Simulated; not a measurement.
# Mending a single-point calculation on AlCu₃

System: AlCu₃ (12 atoms in the cell).
Method of the first run: DFT, PBEsol, plane waves, PAW, no spin polarisation.

The structure derives from a Materials Project entry. Some settings of this run were made unusual or wrong on purpose. Text and figures count atoms from 1; the logs count them from 0 in places.

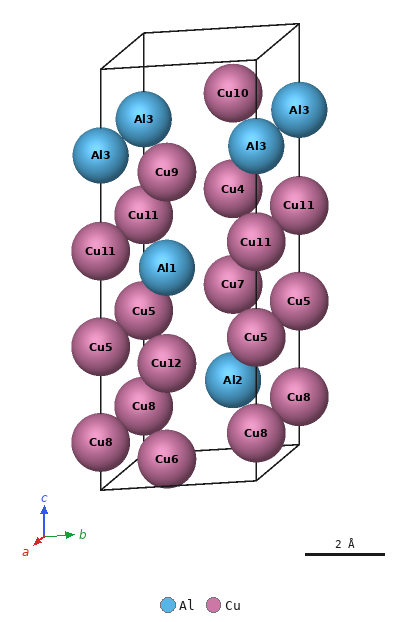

Figure 1. The input geometry (spheres-only view of the cell of the calculation, set on other vectors, seen slightly off an axis; atoms are numbered from 1 in the order of the input).

## Input, the first run
```yaml
crystal:
  lattice:
    - [2.883470478, -2.883470478, 0.0]
    - [2.883470478, 0.0, -2.883470478]
    - [6.3442912253, 6.3442912253, 6.3442912253]
  atoms:
    - { symbol: Al, position: [0.3333333333, 0.3333333333, 0.4923733123] }
    - { symbol: Al, position: [0.6666666667, 0.6666666667, 0.1893743509] }
    - { symbol: Al, position: [1.0, 0.0, 0.7953722737] }
    - { symbol: Cu, position: [0.6666666667, 0.6666666667, 0.643872793] }
    - { symbol: Cu, position: [1.0, 0.0, 0.3408738316] }
    - { symbol: Cu, position: [0.3333333333, 0.3333333333, 0.0378748702] }
    - { symbol: Cu, position: [0.6666666667, 0.6666666667, 0.4166235719] }
    - { symbol: Cu, position: [1.0, 0.0, 0.1136246105] }
    - { symbol: Cu, position: [0.3333333333, 0.3333333333, 0.7196225333] }
    - { symbol: Cu, position: [0.6666666667, 0.6666666667, 0.871122014] }
    - { symbol: Cu, position: [1.0, 1.0, 0.5681230526] }
    - { symbol: Cu, position: [0.3333333333, 0.3333333333, 0.2651240912] }
basis:
  ecutwfc: 420
kpoints:
  mp_grid: { grid: [1, 1, 1] }
hamiltonian:
  xc: pbesol
scf:
  occupations: { method: gaussian, width: 0.15 }
  max_iter: 60
output:
  forces: true
  eigenvalues: true
  stress: true
```

Command:
```bash
dft run input.yaml --threads 2 --pin off --max-ram 5120MiB --backend cpu --events-out ev --progress --plain --runs-dir out
```

Hardware: 2 threads of Intel Xeon (Sapphire Rapids), 176 GiB of memory available, shared host.

## Output, shortened to warnings, some set-up lines, iterations and results (the first run)
```
Basis set: ecut = 420 eV, 3097 PW (Γ), exchange–correlation on 60×60×150 points (8 copies of the dense FFT grid, shifted against one another)
Symmetry: 6 space group operations
k-points: 1
Initial density: superposition of atomic densities (neutral atoms: chi_scale 0, normalization atom), corrected by the library's trained network
[...]
SCF iter   1: F=—  HF=-60848.095151 eV  |F-HF|=—  |Δ(HF+E_count)|=         —  Δρ=2.30e-2  dr2=3.42e0  ethr=1.77e-3  ⟨swp⟩=6.0  Hψ=404  notcnv=0
SCF iter   2: F=—  HF=-60847.929032 eV  |F-HF|=—  |Δ(HF+E_count)|=   1.66e-1  Δρ=1.32e-2  dr2=8.85e-1  ethr=1.77e-3  ⟨swp⟩=1.0  Hψ=125  notcnv=0
SCF iter   3: F=—  HF=-60847.856240 eV  |F-HF|=—  |Δ(HF+E_count)|=   7.28e-2  Δρ=9.42e-3  dr2=1.21e-1  ethr=4.92e-4  ⟨swp⟩=2.0  Hψ=113  notcnv=0
SCF iter   4: F=—  HF=-60847.834472 eV  |F-HF|=—  |Δ(HF+E_count)|=   2.18e-2  Δρ=2.54e-3  dr2=2.02e-2  ethr=6.74e-5  ⟨swp⟩=2.0  Hψ=153  notcnv=0
SCF iter   5: F=—  HF=-60847.832177 eV  |F-HF|=—  |Δ(HF+E_count)|=   2.30e-3  Δρ=8.96e-4  dr2=3.85e-3  ethr=1.12e-5  ⟨swp⟩=1.0  Hψ=125  notcnv=0  defer=5
SCF iter   6: F=—  HF=-60847.831842 eV  |F-HF|=—  |Δ(HF+E_count)|=   3.35e-4  Δρ=7.41e-4  dr2=1.07e-3  ethr=2.14e-6  ⟨swp⟩=2.0  Hψ=137  notcnv=0  defer=5
SCF iter   7: F=—  HF=-60847.831702 eV  |F-HF|=—  |Δ(HF+E_count)|=   1.40e-4  Δρ=2.61e-4  dr2=1.96e-4  ethr=5.93e-7  ⟨swp⟩=2.0  Hψ=147  notcnv=0  defer=5
SCF iter   8: F=—  HF=-60847.831681 eV  |F-HF|=—  |Δ(HF+E_count)|=   2.15e-5  Δρ=1.13e-4  dr2=4.11e-5  ethr=1.09e-7  ⟨swp⟩=2.0  Hψ=153  notcnv=0  defer=5
SCF iter   9: F=—  HF=-60847.831697 eV  |F-HF|=—  |Δ(HF+E_count)|=   1.64e-5  Δρ=1.16e-4  dr2=2.87e-5  ethr=2.28e-8  ⟨swp⟩=2.0  Hψ=155  notcnv=0  defer=5
SCF iter  10: F=—  HF=-60847.831694 eV  |F-HF|=—  |Δ(HF+E_count)|=   3.49e-6  Δρ=3.18e-5  dr2=3.23e-6  ethr=1.60e-8  ⟨swp⟩=3.0  Hψ=197  notcnv=0  defer=5
SCF iter  11: F=—  HF=-60847.831693 eV  |F-HF|=—  |Δ(HF+E_count)|=   1.66e-7  Δρ=2.06e-5  dr2=7.45e-7  ethr=1.80e-9  ⟨swp⟩=2.0  Hψ=135  notcnv=0  defer=5
SCF iter  12: F=—  HF=-60847.831693 eV  |F-HF|=—  |Δ(HF+E_count)|=   5.58e-8  Δρ=1.90e-5  dr2=3.46e-7  ethr=4.14e-10  ⟨swp⟩=2.0  Hψ=187  notcnv=0  defer=5
SCF iter  13: F=-60847.831693 eV  HF=-60847.831693 eV  |F-HF|=8.85e-8  |Δ(HF+E_count)|=   6.44e-8  Δρ=5.34e-6  dr2=7.87e-8  ethr=5.56e-11  ⟨swp⟩=8.0  Hψ=507  notcnv=0
SCF 1 converged in 13 iterations: F = -60847.831693 eV  dr2 = 7.87e-8
SCF converged after 13 iterations
Free energy (F): -60847.831693 eV
Harris-Foulkes:  -60847.831693 eV  (|F-HF|=8.85e-8)
Internal energy: -60847.485337 eV  (E = F + TS)
E sigma→0 (E₀):  -60847.658515 eV
Entropy (-TS):   -0.346356 eV (-28.863 meV/atom)
Fermi energy:    16.466356 eV
--- Per-component energies (eV) ---
  E_band       = -3695.501774
  E_kinetic    = 2793.641565
  E_local      = -45240.437229  (includes V_loc(G=0)·N_el)
  E_nonlocal   = 3580.886642
  E_hartree    = 20194.752335
  E_xc         = -917.158899
  E_vxc        = -1123.077858  (∫ρ·V_xc dr)
  E_paw        = -16022.858103  (= ΣΔE_a)
  E_vpaw       = -4096.042757  (= ΣTr[D̂ρ^β])
  E_aug_tail   = 0.002392  (compensation charges beyond the density's cutoff)
  E_ewald      = -25238.227278
  E_core_change = 1.913237  (= ΣΔE_core)
  E_smearing   = -0.346356  (= −TS)
  E_closure    = -0.000000  (closes the sum)
  Σ components = -60847.831693   (vs F -60847.831693, Δ=0.00e0)
--- Forces (eV/Å), atoms counted from 1 ---
  atom   1  Al     0.06085277     0.06085277     0.06085277
  atom   2  Al     0.59927471     0.59927471     0.59927471
  atom   3  Al    -0.28957220    -0.28957220    -0.28957220
  atom   4  Cu    -0.16384374    -0.16384374    -0.16384374
  atom   5  Cu     0.56808135     0.56808135     0.56808135
  atom   6  Cu     0.42872831     0.42872831     0.42872831
  atom   7  Cu    -0.72654362    -0.72654362    -0.72654362
  atom   8  Cu    -1.24025890    -1.24025890    -1.24025890
  atom   9  Cu    -0.52247326    -0.52247326    -0.52247326
  atom  10  Cu     0.94026056     0.94026056     0.94026056
  atom  11  Cu     0.29911547     0.29911547     0.29911547
  atom  12  Cu     0.04636534     0.04636534     0.04636534
  max |Σ_I F_I| component: 1.32e-5 eV/Å
--- Stress (GPa, compression-positive) ---
        8.798006       9.878726       9.878726
        9.878726       8.798006       9.878726
        9.878726       9.878726       8.798006
  P = ⅓ Tr σ = 8.7980 GPa (87.980 kbar)
```

What should be changed in this input?

This input holds a deliberate fault: one k-point for a small cell (`kpoints.mp_grid.grid`). One point cannot sample the zone of a small cell. The program still converged; that alone doesn't make its numbers results for the intended system.

A run of the same system that converges differs from this input as follows (lines with − go, lines with + come):
```diff
-  mp_grid: { grid: [1, 1, 1] }
+  mp_grid: { grid: [13, 13, 5] }
-  max_iter: 60
```

## Output, shortened to warnings, some set-up lines, iterations and results (the second run)
```
Basis set: ecut = 420 eV, 3097 PW (Γ), exchange–correlation on 60×60×150 points (8 copies of the dense FFT grid, shifted against one another)
Symmetry: 6 space group operations
k-points: 91 of 845 (time reversal used)
Initial density: superposition of atomic densities (neutral atoms: chi_scale 0, normalization atom), corrected by the library's trained network
[...]
SCF iter   1: F=—  HF=-60873.029907 eV  |F-HF|=—  |Δ(HF+E_count)|=         —  Δρ=1.41e-2  dr2=2.13e-1  ethr=1.77e-3  ⟨swp⟩=5.1  Hψ=35704  notcnv=0  defer=107
SCF iter   2: F=—  HF=-60872.993167 eV  |F-HF|=—  |Δ(HF+E_count)|=   3.67e-2  Δρ=1.42e-3  dr2=2.76e-2  ethr=1.19e-4  ⟨swp⟩=2.1  Hψ=16212  notcnv=0  defer=272
SCF iter   3: F=—  HF=-60872.990681 eV  |F-HF|=—  |Δ(HF+E_count)|=   2.49e-3  Δρ=1.65e-3  dr2=2.01e-2  ethr=1.53e-5  ⟨swp⟩=1.0  Hψ=8883  notcnv=0  defer=272
SCF iter   4: F=—  HF=-60872.988689 eV  |F-HF|=—  |Δ(HF+E_count)|=   1.99e-3  Δρ=4.47e-4  dr2=3.30e-3  ethr=1.12e-5  ⟨swp⟩=1.4  Hψ=8932  notcnv=0  defer=272
SCF iter   5: F=—  HF=-60872.988499 eV  |F-HF|=—  |Δ(HF+E_count)|=   1.89e-4  Δρ=6.19e-4  dr2=5.04e-4  ethr=1.84e-6  ⟨swp⟩=2.0  Hψ=9817  notcnv=0  defer=272
SCF iter   6: F=—  HF=-60872.988423 eV  |F-HF|=—  |Δ(HF+E_count)|=   7.64e-5  Δρ=1.30e-4  dr2=4.46e-5  ethr=2.80e-7  ⟨swp⟩=2.0  Hψ=16478  notcnv=0  defer=272
SCF iter   7: F=—  HF=-60872.988489 eV  |F-HF|=—  |Δ(HF+E_count)|=   6.61e-5  Δρ=3.75e-5  dr2=5.77e-6  ethr=2.48e-8  ⟨swp⟩=2.1  Hψ=13324  notcnv=0  defer=272
SCF iter   8: F=—  HF=-60872.988488 eV  |F-HF|=—  |Δ(HF+E_count)|=   5.54e-7  Δρ=2.85e-5  dr2=1.61e-6  ethr=3.20e-9  ⟨swp⟩=2.0  Hψ=13143  notcnv=0  defer=272
SCF iter   9: F=—  HF=-60872.988488 eV  |F-HF|=—  |Δ(HF+E_count)|=   1.52e-7  Δρ=2.31e-5  dr2=6.25e-7  ethr=8.96e-10  ⟨swp⟩=2.0  Hψ=16595  notcnv=0  defer=272
SCF iter  10: F=-60872.988488 eV  HF=-60872.988488 eV  |F-HF|=1.10e-8  |Δ(HF+E_count)|=   1.33e-7  Δρ=2.95e-6  dr2=1.74e-8  ethr=5.56e-11  ⟨swp⟩=8.0  Hψ=45944  notcnv=0
SCF 1 converged in 10 iterations: F = -60872.988488 eV  dr2 = 1.74e-8
SCF converged after 10 iterations
Free energy (F): -60872.988488 eV
Harris-Foulkes:  -60872.988488 eV  (|F-HF|=1.10e-8)
Internal energy: -60872.952389 eV  (E = F + TS)
E sigma→0 (E₀):  -60872.970439 eV
Entropy (-TS):   -0.036099 eV (-3.008 meV/atom)
Fermi energy:    13.636904 eV
--- Per-component energies (eV) ---
  E_band       = -3749.761038
  E_kinetic    = 2771.357454
  E_local      = -45189.812879  (includes V_loc(G=0)·N_el)
  E_nonlocal   = 3554.524458
  E_hartree    = 20149.723648
  E_xc         = -919.869733
  E_vxc        = -1126.538917  (∫ρ·V_xc dr)
  E_paw        = -16002.563683  (= ΣΔE_a)
  E_vpaw       = -4058.746088  (= ΣTr[D̂ρ^β])
  E_aug_tail   = 0.002388  (compensation charges beyond the density's cutoff)
  E_ewald      = -25238.227278
  E_core_change = 1.913237  (= ΣΔE_core)
  E_smearing   = -0.036099  (= −TS)
  E_closure    = -0.000000  (closes the sum)
  Σ components = -60872.988488   (vs F -60872.988488, Δ=0.00e0)
--- Forces (eV/Å), atoms counted from 1 ---
  atom   1  Al     0.01703062     0.01703062     0.01703062
  atom   2  Al    -0.42765878    -0.42765878    -0.42765878
  atom   3  Al     0.31307577     0.31307577     0.31307577
  atom   4  Cu     0.07251221     0.07251221     0.07251221
  atom   5  Cu    -0.01166362    -0.01166362    -0.01166362
  atom   6  Cu    -0.34351366    -0.34351366    -0.34351366
  atom   7  Cu    -0.02286405    -0.02286405    -0.02286405
  atom   8  Cu    -0.21624024    -0.21624024    -0.21624024
  atom   9  Cu     0.33175553     0.33175553     0.33175553
  atom  10  Cu     0.39437181     0.39437181     0.39437181
  atom  11  Cu    -0.00295690    -0.00295690    -0.00295690
  atom  12  Cu    -0.10384522    -0.10384522    -0.10384522
  max |Σ_I F_I| component: 3.47e-6 eV/Å
--- Stress (GPa, compression-positive) ---
       -4.696093      -1.567995      -1.567995
       -1.567995      -4.696093      -1.567995
       -1.567995      -1.567995      -4.696093
  P = ⅓ Tr σ = -4.6961 GPa (-46.961 kbar)
```

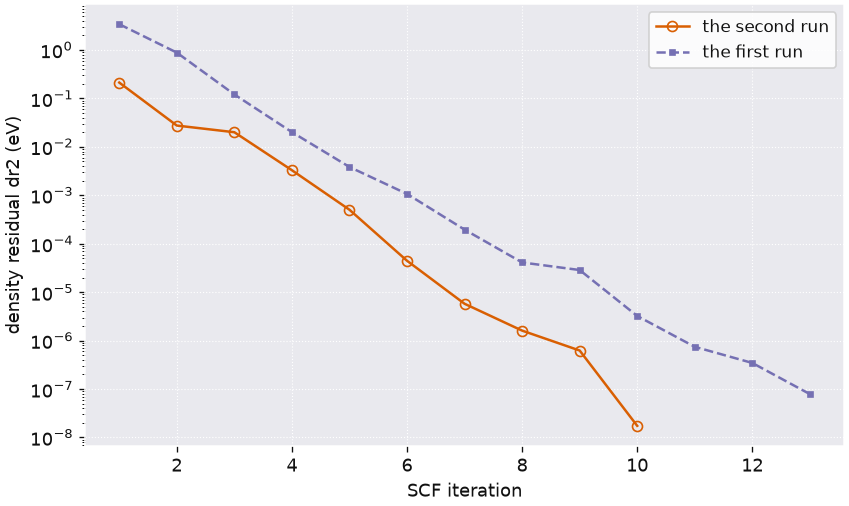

Figure 2. Convergence of the two runs: density residual dr2 against the SCF iteration. The second run takes 10 iterations in all, and the first run takes 13.

## The two runs side by side

| quantity | the first run | the second run |
| --- | --- | --- |
| outcome | converged | converged |
| free energy per atom (eV) | −5070.6526 | −5072.7490 |
| energy per atom, smearing taken to zero (eV) | −5070.6382 | −5072.7475 |
| gap on the mesh (eV) | 0.00 | 0.00 |
| pressure (GPa) | 8.80 | −4.70 |
| largest force (eV/Å) | 2.148 | 0.741 |
| SCF iterations | 13 | 10 |
| irreducible k-points | 1 | 91 |
| plane waves at Γ | 3097 | 3097 |
| wall time (shared host) | 1.8 s | 89 s |

The free energy of the second run is 2096.4 meV per atom lower, which comes mainly from the change of mesh; a solver setting shouldn't move a converged energy. The pressure goes from 8.80 to −4.70 GPa. The largest force goes from 2.148 to 0.741 eV/Å. The SCF takes 10 iterations against 13. The irreducible k-points go from 1 to 91.
